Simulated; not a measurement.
# MoTe$_{2}$: 8 runs along one coordinate

System: MoTe$_{2}$ (P1, 6 atoms in the cell).
Method: DFT LDA, scalar-relativistic, plane waves, PAW, no spin polarisation.

The 8 runs differ only in the geometry, by a shift of atoms along one path in a fixed cell. The shift s is measured from run 5: Mo5 moves along the Cartesian direction (0.58, 0.58, 0.58). The structure derives from an entry of the Crystallography Open Database.

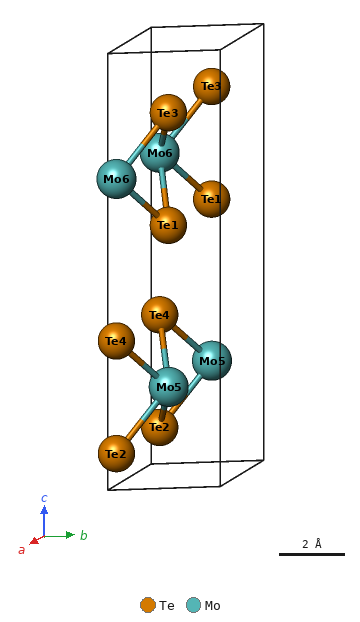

Figure 1. The structure of run 5 (ball-and-stick view of the cell of the calculation, repeated 2 × 1 × 1, seen slightly off an axis; atoms are numbered from 1 in the order of the input). An atom can appear more than once, as a periodic image.

### Input of run 5
```yaml
crystal:
  lattice:
    - [3.5181997508, 0.0, 0.0]
    - [-1.7590998754, 3.0468503597, 0.0]
    - [0.0, 0.0, 13.9736]
  atoms:
    - { symbol: Te, position: [0.3333333333, 0.6666666667, 0.621] }
    - { symbol: Te, position: [0.6666666667, 0.3333333333, 0.121] }
    - { symbol: Te, position: [0.3333333333, 0.6666666667, 0.879] }
    - { symbol: Te, position: [0.6666666667, 0.3333333333, 0.379] }
    - { symbol: Mo, position: [0.3419530156, 0.672976712, 0.2513758633] }
    - { symbol: Mo, position: [0.6666666667, 0.3333333333, 0.75] }
basis:
  ecutwfc: 420
kpoints:
  mp_grid: { grid: [12, 12, 2] }
hamiltonian:
  xc: lda
scf:
  occupations: { method: gaussian, width: 0.05 }
output:
  forces: true
  stress: true
  eigenvalues: true
```

Command:
```bash
dft run input.yaml --threads 2 --pin off --max-ram 5120MiB --backend cpu --events-out ev --progress --plain --runs-dir out
```

Run 2 differs from it as follows:
```diff
-    - { symbol: Mo, position: [0.3419530156, 0.672976712, 0.2513758633] }
+    - { symbol: Mo, position: [0.3160680839, 0.6540276269, 0.2472441416] }
```

### Results, with one run withheld

```csv
run,shift s of Mo5 (Å),"free energy per atom, from the lowest run given (meV)",pressure (GPa),gap on the mesh (eV),force along the path (eV/Å)
1,−0.1333,13.13,−2.82,0.67,1.632
2,−0.1000,?,?,?,?
3,−0.0666,1.11,−3.01,0.72,0.536
4,−0.0166,0.00,−3.03,0.73,−0.267
5,0.0000,1.11,−3.01,0.72,−0.532
6,0.0167,2.95,−2.98,0.71,−0.797
7,0.0334,5.54,−2.94,0.70,−1.062
8,0.0667,12.90,−2.83,0.67,−1.590
```

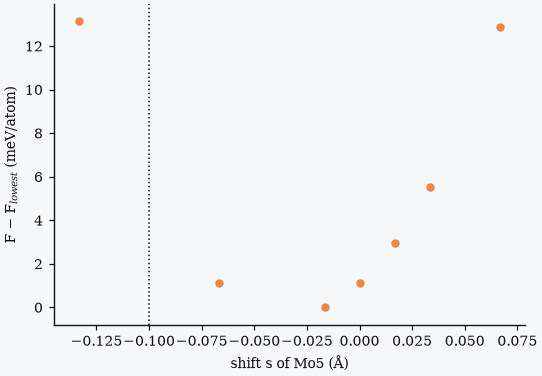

Figure 2. Free energy per atom of the runs given; the dotted line marks run 2.

Estimate the energy of run 2 from the others.

A cubic polynomial in the coordinate, fitted to the 7 runs given, misses them by at most 0.01 meV per atom. With x = s + 0.0142, it reads F = 0.11066 + 50.991 x + 1332.5 x² − 112.3 x³ (meV per atom). At run 2 it gives 5.62 meV per atom, and the run itself gives 5.61. The slope of the fit gives a force −dF/ds of 1.081 eV/Å along the path (summed over the atoms that move), and the printed forces give 1.080 eV/Å. The fit has its minimum at s = −0.0333 Å. The gap on the mesh lies between 0.67 eV (run 8) and 0.73 eV (run 4); run 2 has 0.70 eV. These are gaps of this functional on this mesh, which can miss the band edges; they aren't the measured gap.

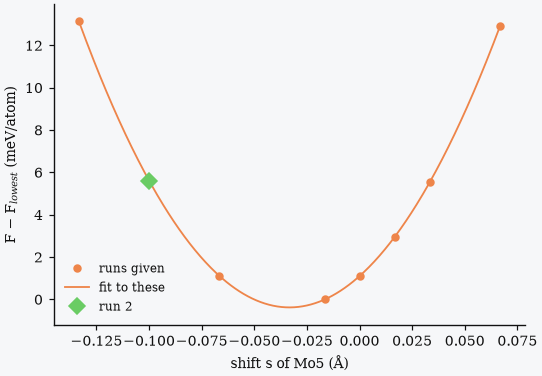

Figure 3. The fit and the withheld run.

### Output, shortened to warnings, some set-up lines, iterations and results (run 2)
```
Basis set: ecut = 420 eV, 2909 PW (Γ)
Symmetry: 1 space group operations
k-points: 148 of 288 (time reversal used)
Initial density: superposition of atomic densities (neutral atoms: chi_scale 0, normalization atom), corrected by the library's trained network
[...]
SCF iter   1: F=—  HF=-36996.179584 eV  |F-HF|=—  |Δ(HF+E_count)|=         —  Δρ=7.36e-3  dr2=6.54e-2  ethr=1.77e-3  ⟨swp⟩=7.6  Hψ=32411  notcnv=0  defer=3
SCF iter   2: F=—  HF=-36996.174343 eV  |F-HF|=—  |Δ(HF+E_count)|=   5.24e-3  Δρ=3.89e-3  dr2=1.73e-2  ethr=7.11e-5  ⟨swp⟩=2.2  Hψ=11985  notcnv=0  defer=294
SCF iter   3: F=—  HF=-36996.173090 eV  |F-HF|=—  |Δ(HF+E_count)|=   1.25e-3  Δρ=2.14e-3  dr2=5.32e-3  ethr=1.88e-5  ⟨swp⟩=2.1  Hψ=9352  notcnv=0  defer=183
SCF iter   4: F=—  HF=-36996.172758 eV  |F-HF|=—  |Δ(HF+E_count)|=   3.32e-4  Δρ=3.38e-4  dr2=1.79e-4  ethr=5.78e-6  ⟨swp⟩=1.5  Hψ=8529  notcnv=0  defer=183
SCF iter   5: F=—  HF=-36996.172766 eV  |F-HF|=—  |Δ(HF+E_count)|=   8.03e-6  Δρ=1.04e-4  dr2=4.63e-5  ethr=1.95e-7  ⟨swp⟩=2.0  Hψ=10483  notcnv=0  defer=183
SCF iter   6: F=—  HF=-36996.172768 eV  |F-HF|=—  |Δ(HF+E_count)|=   2.11e-6  Δρ=4.58e-5  dr2=5.47e-6  ethr=5.03e-8  ⟨swp⟩=2.0  Hψ=8792  notcnv=0  defer=183
SCF iter   7: F=—  HF=-36996.172769 eV  |F-HF|=—  |Δ(HF+E_count)|=   9.55e-7  Δρ=1.32e-5  dr2=4.72e-7  ethr=5.94e-9  ⟨swp⟩=1.7  Hψ=8183  notcnv=0  defer=183
SCF iter   8: F=-36996.172769 eV  HF=-36996.172769 eV  |F-HF|=5.48e-8  |Δ(HF+E_count)|=   1.04e-7  Δρ=4.75e-6  dr2=7.19e-8  ethr=1.09e-10  ⟨swp⟩=10.0  Hψ=32147  notcnv=0
SCF 1 converged in 8 iterations: F = -36996.172769 eV  dr2 = 7.19e-8
SCF converged after 8 iterations
Free energy (F): -36996.172769 eV
Harris-Foulkes:  -36996.172769 eV  (|F-HF|=5.48e-8)
Internal energy: -36996.172769 eV  (E = F + TS)
E sigma→0 (E₀):  -36996.172769 eV
Fermi energy:    12.533180 eV
--- Per-component energies (eV) ---
  E_band       = -1166.687878
  E_kinetic    = 1614.756919
  E_local      = -7436.649076  (includes V_loc(G=0)·N_el)
  E_nonlocal   = -920.550810
  E_hartree    = 4141.568877
  E_xc         = -862.214527
  E_vxc        = -879.394835  (∫ρ·V_xc dr)
  E_paw        = -24221.109235  (= ΣΔE_a)
  E_vpaw       = -1827.998300  (= ΣTr[D̂ρ^β])
  E_aug_tail   = -0.000674  (compensation charges beyond the density's cutoff)
  E_ewald      = -9315.634520
  E_core_change = 3.660277  (= ΣΔE_core)
  E_smearing   = -0.000000  (= −TS)
  E_closure    = 0.000000  (closes the sum)
  Σ components = -36996.172769   (vs F -36996.172769, Δ=0.00e0)
--- Forces (eV/Å), atoms counted from 1 ---
  atom   1  Te    -0.00209394    -0.00199925     0.29729951
  atom   2  Te    -0.29405525    -0.28473239    -0.14409648
  atom   3  Te    -0.00202918    -0.00193116    -0.28911463
  atom   4  Te    -0.24604983    -0.24017057    -0.63943871
  atom   5  Mo     0.54684653     0.53148246     0.79271676
  atom   6  Mo    -0.00262176    -0.00265234    -0.01737977
  max |Σ_I F_I| component: 1.33e-5 eV/Å
--- Stress (GPa, compression-positive) ---
       -2.720782       0.257928       0.069923
        0.257928      -3.242823       0.063787
        0.069923       0.063787      -2.855680
  P = ⅓ Tr σ = -2.9398 GPa (-29.398 kbar)
```

Cost: 8 timed runs behind this (LDA single point; inputs of 6 atoms) took 61 to 72 s of wall time each (median 64 s), on 2 threads of Arm Neoverse V1. The hosts were shared, and the program was a development build.
